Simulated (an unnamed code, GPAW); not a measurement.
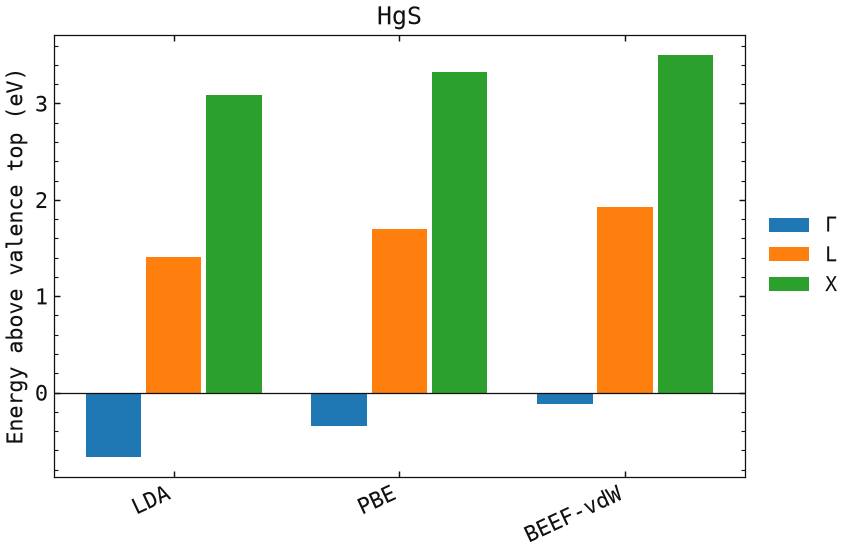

Lowest conduction level at each named k point, counted from the valence-band top at Γ, by several methods on one cell of zincblende HgS, space group F-43m (No. 216), 2 atoms in the primitive cell; cubic a = 5.852 Å. All runs are without spin-orbit coupling and carry no moments. A negative value at Γ means that the s-like level, then filled, lies under the p-like triplet: the bands are inverted and there is no gap.

```
  method      program  Γ (eV)  L (eV)  X (eV)
     LDA  unnamed LAPW   −0.67    1.41    3.09
     PBE         GPAW   −0.35    1.70    3.33
BEEF-vdW         GPAW   −0.12    1.93    3.50
```

One method is left out: TB-mBJ. Predict its row. It was run as: TB-mBJ, GPAW PAW data sets for LDA (gpaw-data 1.2.1), 6×6×6 k mesh, 600 eV cutoff, Fermi-Dirac smearing of 0.05 eV (GPAW).

Answer. TB-mBJ gives 0.79 eV at Γ, 2.60 eV at L and 3.96 eV at X, which is +1.14 eV from PBE at Γ.

Which methods leave a gap at Γ?

Answer. TB-mBJ (0.79 eV); under LDA, PBE and BEEF-vdW the bands are inverted and the gap is closed.

Does TB-mBJ shift these levels rigidly from PBE?

Answer. The shifts are +1.14 eV at Γ, +0.90 eV at L and +0.63 eV at X: a spread of 0.51 eV on a mean of 0.89 eV, so one shift doesn't describe them.

Settings. LDA: all-electron LAPW, 8×8×8 k mesh, Gaussian smearing of 0.05 eV (unnamed code). PBE: GPAW PAW data sets (gpaw-data 1.2.1), 6×6×6 k mesh, Fermi-Dirac smearing of 0.05 eV (GPAW 26.7.0). BEEF-vdW: GPAW PAW data sets (gpaw-data 1.2.1), 8×8×8 k mesh, 600 eV cutoff, Fermi-Dirac smearing of 0.05 eV (GPAW 26.7.0).

These are four of the 6 methods that were run on this cell. Runs that lie over 0.07 eV from the median of the programs for their method weren't drawn. The runs come from different programs and meshes, which adds differences of its own. Spin-orbit coupling is left out, which matters for Hg. The usual form of HgS is cinnabar. BEEF-vdW and TB-mBJ: the PAW data sets were made with another functional. TB-mBJ: this is a model potential built to give gaps, with no total energy. Whether the bands of zincblende HgS are inverted is disputed; GW and measurements point to a positive gap.

Cost (inputs of 2 atoms), wall time on one thread: LDA single point in the unnamed code, 15 s. Time covers all that its run computed. The hosts were shared with other jobs. The unnamed code was a development build.
